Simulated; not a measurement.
Geometry relaxation, with input and output: BaTiO3 (part 1 of 2)

- system: BaTiO3 (Pm-3m, 15 atoms in the cell)
- method: DFT, PBEsol, plane waves, PAW, no spin polarisation

The structure derives from a Materials Project entry. Some settings of this run were made unusual or wrong on purpose. Figures and captions count atoms from 1; the log counts them from 0 in places.

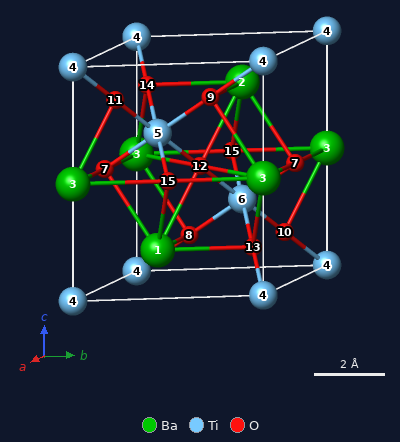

*The starting structure (ball-and-stick view of the cell of the calculation, seen slightly off an axis; atoms are numbered from 1 in the order of the input).*

**Input file**
```yaml
crystal:
  lattice:
    - [0.0, -3.9698693316, 3.9698693316]
    - [-3.9698693316, 3.9698693316, 0.0]
    - [-3.9698693316, -3.9698693316, -3.9698693316]
  atoms:
    - { symbol: Ba, position: [0.6666666667, 0.3333333333, 0.1666666667] }
    - { symbol: Ba, position: [0.3333333333, 0.6666666667, 0.8333333333] }
    - { symbol: Ba, position: [0.0, 0.0, 0.5] }
    - { symbol: Ti, position: [0.0, 0.0, 0.0] }
    - { symbol: Ti, position: [0.6666666667, 0.3333333333, 0.6666666667] }
    - { symbol: Ti, position: [0.3333333333, 0.6666666667, 0.3333333333] }
    - { symbol: O, position: [0.5, 1.0, 0.5] }
    - { symbol: O, position: [0.1666666667, 0.3333333333, 0.1666666667] }
    - { symbol: O, position: [0.8333333333, 0.6666666667, 0.8333333333] }
    - { symbol: O, position: [0.1666666667, 0.8333333333, 0.1666666667] }
    - { symbol: O, position: [0.8333333333, 0.1666666667, 0.8333333333] }
    - { symbol: O, position: [0.5, 0.5, 0.5] }
    - { symbol: O, position: [0.6666666667, 0.8333333333, 0.1666666667] }
    - { symbol: O, position: [0.3333333333, 0.1666666667, 0.8333333333] }
    - { symbol: O, position: [1.0, 0.5, 0.5] }
basis:
  ecutwfc: 420
kpoints:
  mp_grid: { grid: [1, 1, 1] }
hamiltonian:
  xc: pbesol
scf:
  occupations: { method: gaussian, width: 0.02 }
  max_iter: 80
output:
  forces: true
  eigenvalues: true
  stress: true
relax:
  adjacent_minimum: "off"
  f_tol: 0.015
  max_steps: 60
  cell: { stress_tol: 0.15 }
```

Command:
```bash
dft run input.yaml --threads 2 --pin off --max-ram 5120MiB --backend cpu --events-out ev --progress --plain --runs-dir out
```

**The program's output**
```
The last accepted step is kept in [file] (removed where the run ends without a failure and the disk answers)
Engine: dft, aarch64-unknown-linux-gnu
Pseudopotentials: kind: paw
Pseudopotential: Ba, paw, valence charge 10, recommended cutoff 420 eV (normal), Ba.paw
Pseudopotential: Ti, paw, valence charge 12, recommended cutoff 420 eV (normal), Ti.paw
Pseudopotential: O, paw, valence charge 6, recommended cutoff 420 eV (normal), O.paw
Functional definition: PBEsol
  exchange = pbesol_x
  correlation = pbesol_c
Crystal: 15 atoms, lattice volume = 187.694 Å³
Basis set: ecut = 420 eV, 3695 PW (Γ), exchange–correlation on 80×80×96 points (8 copies of the dense FFT grid, shifted against one another)
Bands: 75, of which v1, the nominal top of the filled ones, is band 60 counted from 1 (59 counted from 0)
Symmetry: 36 space group operations
Space group: Pm-3m (ITA 221), of the structure as read, at distance tolerance 5.7e-5 Å
k-points: 1
Non-local potential: Ba, projectors of the file, l = 0: 3, l = 1: 2, l = 2: 2, l = 3: 2
Non-local potential: Ti, projectors of the file, l = 0: 3, l = 1: 2, l = 2: 3, l = 3: 1
Non-local potential: O, projectors of the file, l = 0: 2, l = 1: 2, l = 2: 1
PAW form: soft (Blöchl's): semilocal exchange-correlation on the pseudo side does not see the compensation charge
PAW frozen core: Ba, regenerated for the run's functional, and the local potential with it (the file was generated under x = pbe(κ = 0.804, μ = 0.2195149727645171), c = pbe(β = 0.06672455060314922))
PAW frozen core: Ti, regenerated for the run's functional, and the local potential with it (the file was generated under x = pbe(κ = 0.804, μ = 0.2195149727645171), c = pbe(β = 0.06672455060314922))
PAW frozen core: O, regenerated for the run's functional, and the local potential with it (the file was generated under x = pbe(κ = 0.804, μ = 0.2195149727645171), c = pbe(β = 0.06672455060314922))
PAW one-centre angular grid: Ba, 194 points (default); XC on 64 Gauss nodes
PAW one-centre angular grid: Ti, 590 points (default); XC on 64 Gauss nodes
PAW one-centre angular grid: O, 110 points (default); XC on 64 Gauss nodes
Initial density: superposition of atomic densities (neutral atoms: chi_scale 0, normalization atom), corrected by the library's trained network
Initial wavefunctions: pseudopotential atomic-orbital guess
Functional: x = pbesol(κ = 0.804, μ = 0.12345679012345678), c = pbesol(β = 0.046)
SCF iter   1: F=—  HF=-30072.740305 eV  |F-HF|=—  |Δ(HF+E_count)|=         —  Δρ=2.20e-2  dr2=7.78e-1  ethr=1.77e-3  ⟨swp⟩=6.0  Hψ=311  notcnv=0
preconditioner: auto → Resta (q_TF=auto, 2.532 Å⁻¹)  ε∞=6.4  [insulator: Δε(μ)=1.704 eV  Ē_g=11.479 eV  σ=0.020 eV  W_gap=1.00  n_scr=52 (ndim 8)  ℏωp=26.6 eV  f_vac=0.000  D(μ)=0.00/eV (n_scr^D=0)  ε∞_Penn≈6.4]
SCF iter   2: F=—  HF=-30072.592494 eV  |F-HF|=—  |Δ(HF+E_count)|=   1.48e-1  Δρ=9.46e-3  dr2=1.24e-1  ethr=6.48e-4  ⟨swp⟩=2.0  Hψ=106  notcnv=0  defer=4
SCF iter   3: F=—  HF=-30072.574612 eV  |F-HF|=—  |Δ(HF+E_count)|=   1.79e-2  Δρ=2.56e-3  dr2=9.33e-3  ethr=1.03e-4  ⟨swp⟩=2.0  Hψ=103  notcnv=0  defer=6
SCF iter   4: F=—  HF=-30072.575233 eV  |F-HF|=—  |Δ(HF+E_count)|=   6.21e-4  Δρ=5.25e-4  dr2=6.57e-4  ethr=7.78e-6  ⟨swp⟩=2.0  Hψ=136  notcnv=0  defer=6
SCF iter   5: F=—  HF=-30072.575362 eV  |F-HF|=—  |Δ(HF+E_count)|=   1.28e-4  Δρ=9.34e-5  dr2=2.79e-5  ethr=5.48e-7  ⟨swp⟩=2.0  Hψ=124  notcnv=0  defer=6
SCF iter   6: F=—  HF=-30072.575141 eV  |F-HF|=—  |Δ(HF+E_count)|=   2.21e-4  Δρ=2.02e-5  dr2=6.96e-7  ethr=2.32e-8  ⟨swp⟩=2.0  Hψ=102  notcnv=0  defer=6
SCF iter   7: F=-30072.575141 eV  HF=-30072.575141 eV  |F-HF|=3.59e-9  |Δ(HF+E_count)|=   2.84e-7  Δρ=4.30e-6  dr2=3.12e-8  ethr=8.33e-11  ⟨swp⟩=12.0  Hψ=398  notcnv=0
SCF 1 converged in 7 iterations: F = -30072.575141 eV  dr2 = 3.12e-8
  greatest PAW one-centre occupation: 0.999 electrons in one spin orbital (limit 2), on the Ti atom at site 5 (counted from 0), in its partial waves of l = 0
relax step   1: F+E_penalty+E_count = -30072.57514082 eV  Δ(F+E_penalty+E_count) = +0.000e0 eV  max|allowed force component| = 2.315e-24 eV/Å  Δτ_max = 0.0000 Å  P = +11.750 GPa  Ω = 187.694 Å³  (7 SCF iters, dr2 threshold 1.00e-7 eV, accepted)
Crystal: 15 atoms, lattice volume = 196.565 Å³
Basis set: ecut = 420 eV, 3813 PW (Γ), exchange–correlation on 80×80×96 points (8 copies of the dense FFT grid, shifted against one another)
Initial density: handed on by an earlier stage of this run
Initial wavefunctions: those handed on with the density
iter 1 solved again at ethr=1.78e-4 eV; its pass at ethr=3.10e-3 eV (dr2=2.13e-1 eV) is discarded
SCF iter   1: F=—  HF=-30073.941440 eV  |F-HF|=—  |Δ(HF+E_count)|=         —  Δρ=1.13e-2  dr2=2.15e-1  ethr=1.78e-4  ⟨swp⟩=4.0  Hψ=443  notcnv=0
preconditioner: auto → Resta (q_TF=auto, 2.513 Å⁻¹)  ε∞=6.6  [insulator: Δε(μ)=0.582 eV  Ē_g=10.949 eV  σ=0.020 eV  W_gap=1.00  n_scr=58 (ndim 8)  ℏωp=26.0 eV  f_vac=0.004  D(μ)=0.00/eV (n_scr^D=0)  ε∞_Penn≈6.6]
SCF iter   2: F=—  HF=-30073.903014 eV  |F-HF|=—  |Δ(HF+E_count)|=   3.84e-2  Δρ=4.22e-3  dr2=3.09e-2  ethr=1.78e-4  ⟨swp⟩=2.0  Hψ=117  notcnv=0
SCF iter   3: F=—  HF=-30073.901241 eV  |F-HF|=—  |Δ(HF+E_count)|=   1.77e-3  Δρ=1.45e-3  dr2=3.07e-3  ethr=2.58e-5  ⟨swp⟩=2.0  Hψ=135  notcnv=0
SCF iter   4: F=—  HF=-30073.901338 eV  |F-HF|=—  |Δ(HF+E_count)|=   9.76e-5  Δρ=2.88e-4  dr2=1.36e-4  ethr=2.56e-6  ⟨swp⟩=2.0  Hψ=147  notcnv=0
SCF iter   5: F=—  HF=-30073.901341 eV  |F-HF|=—  |Δ(HF+E_count)|=   2.96e-6  Δρ=7.73e-5  dr2=8.15e-6  ethr=1.13e-7  ⟨swp⟩=2.0  Hψ=135  notcnv=0
SCF iter   6: F=-30073.901342 eV  HF=-30073.901342 eV  |F-HF|=1.82e-7  |Δ(HF+E_count)|=   6.77e-7  Δρ=1.67e-5  dr2=5.51e-7  ethr=1.25e-9  ⟨swp⟩=8.0  Hψ=399  notcnv=0
SCF 2 converged in 6 iterations: F = -30073.901342 eV  dr2 = 5.51e-7
relax step   2: F+E_penalty+E_count = -30073.90134179 eV  Δ(F+E_penalty+E_count) = -1.326e0 eV  max|allowed force component| = 2.897e-24 eV/Å  Δτ_max = 0.0000 Å  P = +0.781 GPa  Ω = 196.565 Å³  energy of the carried Pulay correction = -2.635e-2 eV  (6 SCF iters, dr2 threshold 1.50e-6 eV, accepted)
Crystal: 15 atoms, lattice volume = 197.106 Å³
Basis set: ecut = 420 eV, 3837 PW (Γ), exchange–correlation on 80×80×96 points (8 copies of the dense FFT grid, shifted against one another)
iter 1 solved again at ethr=1.27e-7 eV; its pass at ethr=3.10e-3 eV (dr2=1.52e-4 eV) is discarded
SCF iter   1: F=—  HF=-30073.902058 eV  |F-HF|=—  |Δ(HF+E_count)|=         —  Δρ=3.17e-4  dr2=1.54e-4  ethr=1.27e-7  ⟨swp⟩=3.0  Hψ=346  notcnv=0
preconditioner: auto → Resta (q_TF=auto, 2.512 Å⁻¹)  ε∞=6.5  [insulator: Δε(μ)=0.751 eV  Ē_g=11.005 eV  σ=0.020 eV  W_gap=1.00  n_scr=58 (ndim 8)  ℏωp=25.9 eV  f_vac=0.002  D(μ)=0.00/eV (n_scr^D=0)  ε∞_Penn≈6.5]
SCF iter   2: F=—  HF=-30073.901972 eV  |F-HF|=—  |Δ(HF+E_count)|=   8.62e-5  Δρ=1.13e-4  dr2=2.18e-5  ethr=1.27e-7  ⟨swp⟩=2.0  Hψ=99  notcnv=0
SCF iter   3: F=—  HF=-30073.901971 eV  |F-HF|=—  |Δ(HF+E_count)|=   3.21e-7  Δρ=4.02e-5  dr2=3.25e-6  ethr=1.82e-8  ⟨swp⟩=2.0  Hψ=113  notcnv=0
iter 4 did not close the SCF: its close was put off for the readings that it lacked (scf_convergence_deferred on its scf_iter line)
SCF iter   4: F=-30073.901972 eV  HF=-30073.901972 eV  |F-HF|=1.22e-8  |Δ(HF+E_count)|=   7.22e-7  Δρ=8.97e-6  dr2=1.24e-7  ethr=2.71e-9  ⟨swp⟩=2.0  Hψ=133  notcnv=0
iter 5 did not close the SCF: its close was put off for the readings that it lacked (scf_convergence_deferred on its scf_iter line)
SCF iter   5: F=-30073.901972 eV  HF=-30073.901972 eV  |F-HF|=4.66e-10  |Δ(HF+E_count)|=   5.37e-8  Δρ=1.84e-6  dr2=5.13e-9  ethr=1.03e-10  ⟨swp⟩=2.0  Hψ=134  notcnv=0
SCF iter   6: F=-30073.901972 eV  HF=-30073.901972 eV  |F-HF|=3.27e-11  |Δ(HF+E_count)|=   1.26e-9  Δρ=2.85e-7  dr2=1.51e-10  ethr=4.27e-12  ⟨swp⟩=2.0  Hψ=262  notcnv=0
SCF 3 converged in 6 iterations: F = -30073.901972 eV  dr2 = 1.51e-10
relax step   3: F+E_penalty+E_count = -30073.90197218 eV  Δ(F+E_penalty+E_count) = -6.304e-4 eV  max|allowed force component| = 1.236e-24 eV/Å  Δτ_max = 0.0000 Å  P = +0.329 GPa  Ω = 197.106 Å³  energy of the carried Pulay correction = -2.809e-2 eV  (6 SCF iters, dr2 threshold 1.50e-6 eV, accepted)
Crystal: 15 atoms, lattice volume = 197.493 Å³
Basis set: ecut = 420 eV, 3861 PW (Γ), exchange–correlation on 80×80×96 points (8 copies of the dense FFT grid, shifted against one another)
iter 1 solved again at ethr=8.22e-8 eV; its pass at ethr=3.10e-3 eV (dr2=9.87e-5 eV) is discarded
SCF iter   1: F=—  HF=-30073.901258 eV  |F-HF|=—  |Δ(HF+E_count)|=         —  Δρ=2.45e-4  dr2=9.96e-5  ethr=8.22e-8  ⟨swp⟩=3.0  Hψ=298  notcnv=0
preconditioner: auto → Resta (q_TF=auto, 2.511 Å⁻¹)  ε∞=6.5  [insulator: Δε(μ)=0.755 eV  Ē_g=10.995 eV  σ=0.020 eV  W_gap=1.00  n_scr=58 (ndim 8)  ℏωp=25.9 eV  f_vac=0.002  D(μ)=0.00/eV (n_scr^D=0)  ε∞_Penn≈6.5]
SCF iter   2: F=—  HF=-30073.901176 eV  |F-HF|=—  |Δ(HF+E_count)|=   8.21e-5  Δρ=7.85e-5  dr2=1.20e-5  ethr=8.22e-8  ⟨swp⟩=2.0  Hψ=99  notcnv=0
SCF iter   3: F=—  HF=-30073.901176 eV  |F-HF|=—  |Δ(HF+E_count)|=   2.73e-7  Δρ=2.71e-5  dr2=1.46e-6  ethr=9.97e-9  ⟨swp⟩=2.0  Hψ=113  notcnv=0
iter 4 did not close the SCF: its close was put off for the readings that it lacked (scf_convergence_deferred on its scf_iter line)
SCF iter   4: F=-30073.901176 eV  HF=-30073.901176 eV  |F-HF|=2.12e-8  |Δ(HF+E_count)|=   4.07e-7  Δρ=4.95e-6  dr2=4.66e-8  ethr=1.22e-9  ⟨swp⟩=2.0  Hψ=123  notcnv=0
iter 5 did not close the SCF: its close was put off for the readings that it lacked (scf_convergence_deferred on its scf_iter line)
SCF iter   5: F=-30073.901176 eV  HF=-30073.901176 eV  |F-HF|=3.82e-10  |Δ(HF+E_count)|=   3.03e-8  Δρ=1.03e-6  dr2=2.19e-9  ethr=3.89e-11  ⟨swp⟩=2.0  Hψ=135  notcnv=0
SCF iter   6: F=-30073.901176 eV  HF=-30073.901176 eV  |F-HF|=1.46e-11  |Δ(HF+E_count)|=   1.07e-9  Δρ=1.94e-7  dr2=6.81e-11  ethr=1.82e-12  ⟨swp⟩=3.0  Hψ=252  notcnv=0
SCF 4 converged in 6 iterations: F = -30073.901176 eV  dr2 = 6.81e-11
relax step   4: F+E_penalty+E_count = -30073.90117629 eV  Δ(F+E_penalty+E_count) = +7.959e-4 eV  max|allowed force component| = 7.150e-25 eV/Å  Δτ_max = 0.0000 Å  P = -0.001 GPa  Ω = 197.493 Å³  energy of the carried Pulay correction = -2.933e-2 eV  (6 SCF iters, dr2 threshold 4.55e-7 eV, accepted)
Basis set: ecut = 420 eV, 3861 PW (Γ), exchange–correlation on 80×80×90 points (8 copies of the dense FFT grid, shifted against one another)
Initial wavefunctions: pseudopotential atomic-orbital guess (no wavefunctions were taken with the density)
iter 1 solved again at ethr=1.80e-7 eV; its pass at ethr=3.10e-3 eV (dr2=2.17e-4 eV) is discarded
SCF iter   1: F=—  HF=-30073.969871 eV  |F-HF|=—  |Δ(HF+E_count)|=         —  Δρ=8.28e-4  dr2=1.92e-4  ethr=1.80e-7  ⟨swp⟩=3.0  Hψ=520  notcnv=0
preconditioner: auto → Resta (q_TF=auto, 2.511 Å⁻¹)  ε∞=6.5  [insulator: Δε(μ)=0.758 eV  Ē_g=10.998 eV  σ=0.020 eV  W_gap=1.00  n_scr=58 (ndim 8)  ℏωp=25.9 eV  f_vac=0.002  D(μ)=0.00/eV (n_scr^D=0)  ε∞_Penn≈6.5]
SCF iter   2: F=—  HF=-30073.970406 eV  |F-HF|=—  |Δ(HF+E_count)|=   5.35e-4  Δρ=4.01e-4  dr2=3.67e-5  ethr=1.60e-7  ⟨swp⟩=2.0  Hψ=120  notcnv=0
SCF iter   3: F=—  HF=-30073.970742 eV  |F-HF|=—  |Δ(HF+E_count)|=   3.36e-4  Δρ=8.50e-5  dr2=1.75e-6  ethr=3.06e-8  ⟨swp⟩=2.0  Hψ=133  notcnv=0
SCF iter   4: F=—  HF=-30073.970778 eV  |F-HF|=—  |Δ(HF+E_count)|=   3.56e-5  Δρ=5.23e-6  dr2=4.03e-8  ethr=1.45e-9  ⟨swp⟩=2.0  Hψ=135  notcnv=0
SCF iter   5: F=—  HF=-30073.970778 eV  |F-HF|=—  |Δ(HF+E_count)|=   1.67e-8  Δρ=8.76e-7  dr2=1.91e-9  ethr=3.36e-11  ⟨swp⟩=2.0  Hψ=114  notcnv=0
SCF iter   6: F=-30073.970778 eV  HF=-30073.970778 eV  |F-HF|=3.64e-12  |Δ(HF+E_count)|=  1.13e-10  Δρ=2.16e-7  dr2=1.16e-10  ethr=1.13e-12  ⟨swp⟩=6.0  Hψ=273  notcnv=0
SCF 5 converged in 6 iterations: F = -30073.970778 eV  dr2 = 1.16e-10
relax step   5: F+E_penalty+E_count = -30073.97077788 eV  Δ(F+E_penalty+E_count) = -6.960e-2 eV  max|allowed force component| = 1.775e-25 eV/Å  Δτ_max = 0.0000 Å  P = +0.566 GPa  Ω = 197.493 Å³  stress off target by 8.39e-1 GPa  SCF on the basis re-selected at this cell (its energy is not comparable with the rows above)  (6 SCF iters)
basis re-selected at this cell: Δ(F+E_penalty+E_count) = -6.960e-2 eV, ΔP = +0.567 GPa vs the last step (what re-selecting the basis moved, of the pressure what is left beyond the Pulay correction that the steps carried, after the strain that the cell walked since its last selection, with what the two solves' SCF thresholds leave and, on support functions, any second-order correction that the steps lacked; it is no measure of the basis error at this ecutwfc). The dense FFT grid was sized anew with the basis: this SCF ran on 40×40×45 points, the steps before it on 40×40×48, so part of this shift can come from that change (see relax.cell in the input reference). This SCF's stress stands 8.39e-1 GPa from its target on what of the cell is left free (relax.cell.stress_tol is 1.50e-1 GPa) and its largest allowed force component is 1.78e-25 eV/Å (relax.f_tol is 1.50e-2 eV/Å): not within both, so this SCF does not close the relaxation
Crystal: 15 atoms, lattice volume = 198.076 Å³
iter 1 solved again at ethr=3.99e-7 eV; its pass at ethr=3.10e-3 eV (dr2=4.79e-4 eV) is discarded
SCF iter   1: F=—  HF=-30073.970845 eV  |F-HF|=—  |Δ(HF+E_count)|=         —  Δρ=5.16e-4  dr2=4.84e-4  ethr=3.99e-7  ⟨swp⟩=2.0  Hψ=312  notcnv=0
preconditioner: auto → Resta (q_TF=auto, 2.510 Å⁻¹)  ε∞=6.5  [insulator: Δε(μ)=0.730 eV  Ē_g=10.975 eV  σ=0.020 eV  W_gap=1.00  n_scr=58 (ndim 8)  ℏωp=25.9 eV  f_vac=0.002  D(μ)=0.00/eV (n_scr^D=0)  ε∞_Penn≈6.5]
SCF iter   2: F=—  HF=-30073.970933 eV  |F-HF|=—  |Δ(HF+E_count)|=   8.80e-5  Δρ=1.61e-4  dr2=5.24e-5  ethr=3.99e-7  ⟨swp⟩=2.0  Hψ=117  notcnv=0
SCF iter   3: F=—  HF=-30073.970930 eV  |F-HF|=—  |Δ(HF+E_count)|=   3.36e-6  Δρ=5.62e-5  dr2=5.48e-6  ethr=4.37e-8  ⟨swp⟩=2.0  Hψ=79  notcnv=0
iter 4 did not close the SCF: its close was put off for the readings that it lacked (scf_convergence_deferred on its scf_iter line)
SCF iter   4: F=-30073.970931 eV  HF=-30073.970931 eV  |F-HF|=7.75e-8  |Δ(HF+E_count)|=   8.60e-7  Δρ=9.05e-6  dr2=9.66e-8  ethr=4.57e-9  ⟨swp⟩=2.0  Hψ=122  notcnv=0
iter 5 did not close the SCF: its close was put off for the readings that it lacked (scf_convergence_deferred on its scf_iter line)
SCF iter   5: F=-30073.970931 eV  HF=-30073.970931 eV  |F-HF|=4.63e-9  |Δ(HF+E_count)|=   9.45e-8  Δρ=1.64e-6  dr2=5.13e-9  ethr=8.05e-11  ⟨swp⟩=2.0  Hψ=108  notcnv=0
SCF iter   6: F=-30073.970931 eV  HF=-30073.970931 eV  |F-HF|=2.22e-10  |Δ(HF+E_count)|=   5.81e-9  Δρ=3.33e-7  dr2=2.06e-10  ethr=4.28e-12  ⟨swp⟩=1.0  Hψ=213  notcnv=0
SCF 6 converged in 6 iterations: F = -30073.970931 eV  dr2 = 2.06e-10
relax step   6: F+E_penalty+E_count = -30073.97093078 eV  Δ(F+E_penalty+E_count) = -1.529e-4 eV  max|allowed force component| = 2.658e-24 eV/Å  Δτ_max = 0.0000 Å  P = +0.060 GPa  Ω = 198.076 Å³  energy of the carried Pulay correction = -1.915e-3 eV  (6 SCF iters, dr2 threshold 1.50e-6 eV, accepted)
iter 1 solved again at ethr=7.89e-9 eV; its pass at ethr=3.10e-3 eV (dr2=9.46e-6 eV) is discarded
SCF iter   1: F=—  HF=-30073.970737 eV  |F-HF|=—  |Δ(HF+E_count)|=         —  Δρ=4.82e-5  dr2=9.54e-8  ethr=7.89e-9  ⟨swp⟩=4.0  Hψ=581  notcnv=0
preconditioner: auto → Resta (q_TF=auto, 2.510 Å⁻¹)  ε∞=6.5  [insulator: Δε(μ)=0.738 eV  Ē_g=10.979 eV  σ=0.020 eV  W_gap=1.00  n_scr=58 (ndim 8)  ℏωp=25.9 eV  f_vac=0.002  D(μ)=0.00/eV (n_scr^D=0)  ε∞_Penn≈6.5]
SCF iter   2: F=—  HF=-30073.970925 eV  |F-HF|=—  |Δ(HF+E_count)|=   1.88e-4  Δρ=2.44e-5  dr2=2.46e-8  ethr=7.95e-11  ⟨swp⟩=2.0  Hψ=135  notcnv=0
iter 3 did not close the SCF: its close was put off for the readings that it lacked (scf_convergence_deferred on its scf_iter line)
SCF iter   3: F=-30073.970931 eV  HF=-30073.970931 eV  |F-HF|=9.39e-10  |Δ(HF+E_count)|=   5.78e-6  Δρ=8.49e-7  dr2=5.93e-10  ethr=2.05e-11  ⟨swp⟩=2.0  Hψ=100  notcnv=0
iter 4 did not close the SCF: its close was put off for the readings that it lacked (scf_convergence_deferred on its scf_iter line)
SCF iter   4: F=-30073.970931 eV  HF=-30073.970931 eV  |F-HF|=7.28e-12  |Δ(HF+E_count)|=   1.24e-9  Δρ=2.32e-7  dr2=3.05e-11  ethr=1.00e-12  ⟨swp⟩=2.0  Hψ=130  notcnv=0
iter 5 did not close the SCF: its close was put off for the readings that it lacked (scf_convergence_deferred on its scf_iter line)
SCF iter   5: F=-30073.970931 eV  HF=-30073.970931 eV  |F-HF|=0.00e0  |Δ(HF+E_count)|=  3.64e-12  Δρ=9.32e-8  dr2=5.49e-12  ethr=1.00e-12  ⟨swp⟩=1.0  Hψ=75  notcnv=0
iter 6 did not close the SCF: its close was put off for the readings that it lacked (scf_convergence_deferred on its scf_iter line)
SCF iter   6: F=-30073.970931 eV  HF=-30073.970931 eV  |F-HF|=0.00e0  |Δ(HF+E_count)|=  1.09e-11  Δρ=3.34e-8  dr2=5.96e-13  ethr=1.00e-12  ⟨swp⟩=1.0  Hψ=75  notcnv=0
SCF iter   7: F=-30073.970931 eV  HF=-30073.970931 eV  |F-HF|=3.64e-12  |Δ(HF+E_count)|=    0.00e0  Δρ=1.17e-8  dr2=9.10e-14  ethr=1.00e-12  ⟨swp⟩=3.0  Hψ=168  notcnv=0
SCF 7 converged in 7 iterations: F = -30073.970931 eV  dr2 = 9.10e-14
relax step   7: F+E_penalty+E_count = -30073.97093069 eV  Δ(F+E_penalty+E_count) = +9.044e-8 eV  max|allowed force component| = 1.412e-25 eV/Å  Δτ_max = 0.0000 Å  P = +0.063 GPa  Ω = 198.076 Å³  stress off target by 1.04e-1 GPa  SCF on the basis re-selected at this cell (its energy is not comparable with the rows above)  (7 SCF iters)
```

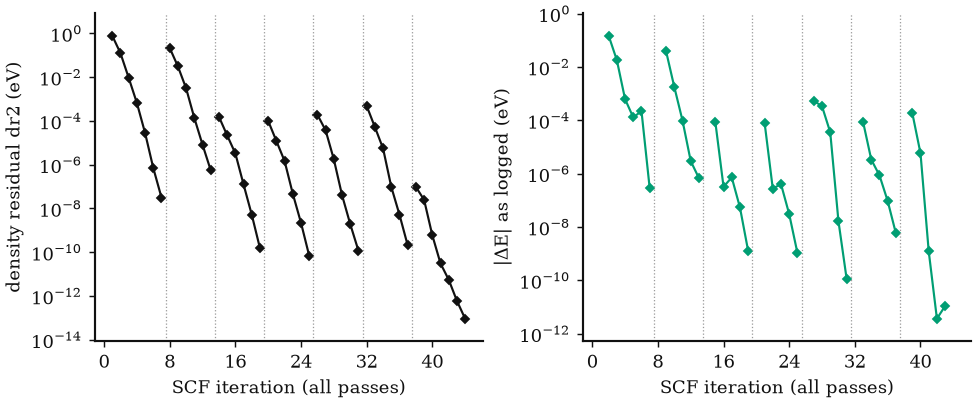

*Convergence of the self-consistent field: density residual dr2 and size of the energy change against the SCF iteration. The dotted lines part the SCF passes of the relaxation: geometry steps, rejected trials and re-solves on a re-selected basis.*

The 7 passes take 6 to 7 iterations each, 44 in all.

Cost: the run behind this (15 atoms in its input) took 5.9 s on 2 threads of Arm Neoverse V2, with a peak memory of 0.37 GiB. The host was shared, and the program was a development build.
